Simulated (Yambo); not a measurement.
System: WS2, space group R3m (No. 160), 3 atoms in the primitive cell; a = 3.158 Å, c = 18.490 Å (hexagonal axes). Starting point: PBEsol, PseudoDojo 0.4.1 SR PBEsol standard, no spin polarisation, no spin-orbit coupling, 4×4×4 k mesh, 1007 eV cutoff, fixed occupations (Yambo). Many-body step: G0W0 with frequency dependence of W plasmon pole, bands in the response 133, bands in the self-energy 133, cutoff of the response matrix 12 Ry and cutoff of exchange and Vxc 74 Ry.

In PBEsol the smallest gap over these k points is 1.32 eV, with direct gaps of 2.29 eV at Z, 2.95 eV at (0.00, 0.00, 0.25) and 3.41 eV at Γ.

What does G0W0 give?

Over the k points that were corrected, the smallest gap goes from 1.32 eV in PBEsol (Z to (0.00, 0.00, 0.25)) to 1.84 eV in G0W0 (Z to (0.00, 0.00, 0.25)), a change of +0.52 eV (+39 %). Counted from the valence top, the lowest empty level moves by +0.51 eV at Z, +0.52 eV at (0.00, 0.00, 0.25) and +0.53 eV at Γ: a spread of 0.02 eV on a mean of 0.52 eV, so one scissor shift describes this level well. Only one empty level a point was corrected, so a higher one could drop under them. The top filled level also moves against the valence top, by −0.09 eV at (0.00, 0.00, 0.25). The quasiparticle weight (renormalisation factor) lies between 0.79 and 0.80 for the top filled and first empty levels.

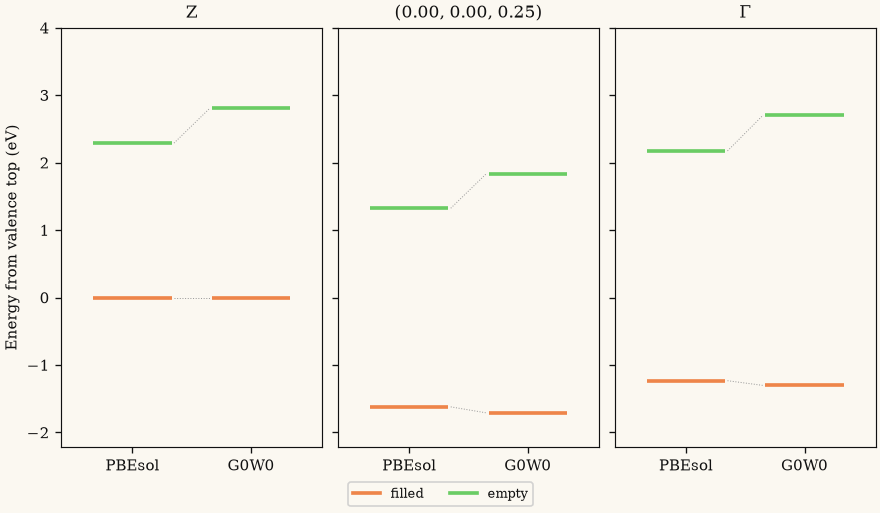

Levels at Z, (0.00, 0.00, 0.25) and Γ in PBEsol and in G0W0, each set counted from its own valence top. Only the states that were corrected are drawn, so degenerate partners can be missing. In reduced coordinates of the cell that was run, Z is (0.5, 0.5, 0.5).

| k point | PBEsol direct gap (eV) | G0W0 direct gap (eV) |
| --- | --- | --- |
| Z | 2.29 | 2.80 |
| (0.00, 0.00, 0.25) | 2.95 | 3.55 |
| Γ | 3.41 | 4.01 |

The k mesh is coarse (spacing up to 0.58 Å⁻¹), so the values aren't converged. This k mesh misses the band edges, so its gaps are larger than the crystal's. Spin-orbit coupling is left out, which matters for W. Bands, cutoffs and mesh are finite, so these values aren't at the basis limit.

Timing: the Yambo run behind this (3 atoms in its input) took 44 min of wall time on one thread of Arm Neoverse V1. The host was shared with other jobs. The ground-state run before it isn't counted.
